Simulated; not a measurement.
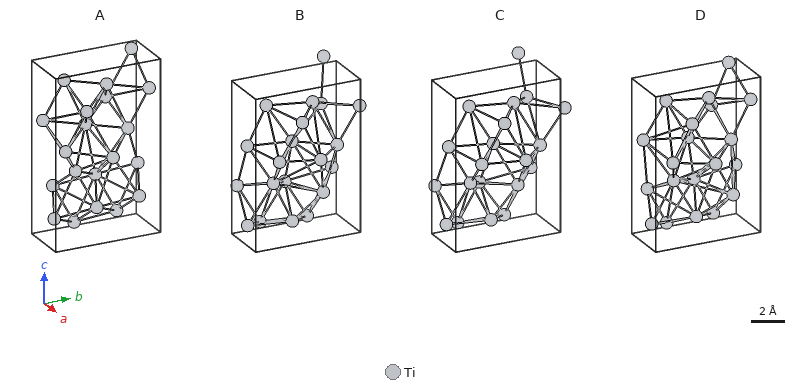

4 geometries from one relaxation of an interface cell of composition Ti, in shuffled order. The picture is a ball-and-stick view of the cell of the calculation, seen slightly off an axis.

Case: symmetric tilt boundary Sigma 11 (3 1 1), mirror on a plane, shift [0, 0.5].

Method: DFT PBE, scalar-relativistic, plane waves, PAW. Settings: plane-wave cutoff 420 eV; k-point mesh 8 × 8 × 3; occupations gaussian; smearing width 0.1 eV; no spin polarisation; cell relaxed at fixed a, b, alpha, beta, gamma; force threshold 0.02 eV/Å; at most 60 steps.

> Order the frames from highest to lowest energy.

A, D, B, C. They are steps 0, 4, 9, 17, at +7.636 eV per cell of the calculation, +2.971 eV per cell of the calculation, +1.155 eV per cell of the calculation relative to the last. Over 16 accepted moves (17 points after the start) the energy falls by 7.636 eV per cell of the calculation. Largest force component: 1.5 eV/Å at the start, 0.012 eV/Å at the end. Pressure: −5.05 GPa at the start and 1.23 GPa at the end. The SCF was repeated once at an unchanged geometry on a basis and grid sized afresh for the cell, which shifted the energy by 6.8 meV per cell of the calculation at most. The largest moves relative to the cell, 1.64 Å, are those of Ti atoms. The volume changes by −11.4 %, with a unchanged at 4.604 Å, b unchanged at 7.974 Å, c 11.097 → 9.835 Å (−11.4 %). Some distances before and after: Ti–Ti 5.651 → 3.215 Å, Ti–Ti 5.251 → 3.180 Å, Ti–Ti 3.395 → 5.414 Å, Ti–Ti 4.892 → 3.083 Å. New bonds form, among them: Ti–Ti (4.23 → 2.83 Å), Ti–Ti (4.25 → 2.81 Å), Ti–Ti (4.45 → 3.09 Å), Ti–Ti (4.60 → 3.12 Å). Bonds break, among them: Ti–Ti (2.47 → 4.07 Å), Ti–Ti (2.97 → 4.10 Å).

Timing: the PBE cell relaxation behind this (20 atoms in its input) took 17 min of wall time on 4 threads of AMD EPYC 9R45 (Zen 5), with a peak memory of 3.4 GiB. The command was `dft run input.yaml --threads 4 --pin off --max-ram 11264MiB --backend cpu --events-out ev --progress --plain --runs-dir out`. The host was shared, so the time is rough. The program was a development build.
